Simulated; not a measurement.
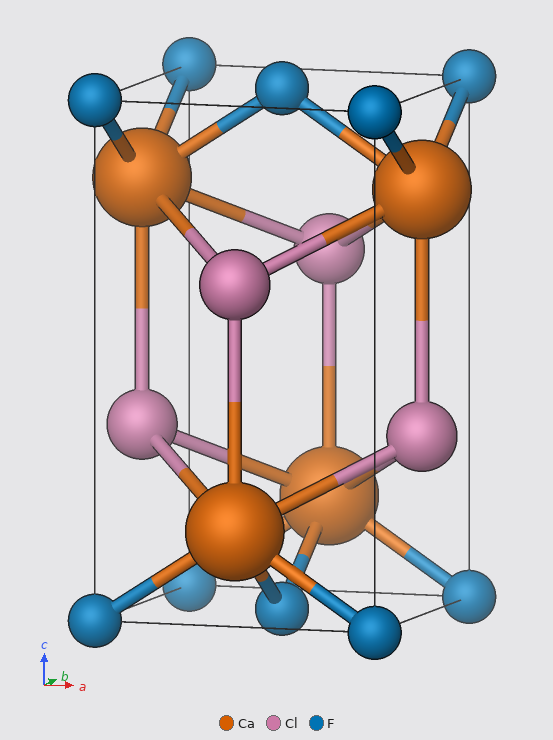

Ball-and-stick drawing of the structure, looking slightly off an axis. The outline marks the conventional unit cell.

Sticks mark Ca–Cl up to 3.61 Å, Ca–F up to 3.01 Å (cut-off distances).

Determine the stoichiometry.

CaClF. The cell holds 2 Ca, 2 Cl, 2 F, counting shared atoms by their share.

What space-group symmetry does the structure have?

P4/nmm (No. 129), with Ca on 2c, Cl on 2c and F on 2a.

What is the name of this structure type?

PbFCl type.

The cell started as a structure based on an entry of the Crystallography Open Database. The cell was then strained or its atoms displaced on purpose. A calculation with the program used it as input.

Cost: the PBE single point behind this (6 atoms in its input) took 2.2 s of wall time on 4 threads of Arm Neoverse V1, with a peak memory of 0.42 GiB. The host was shared, so the time is rough. The program was a development build.
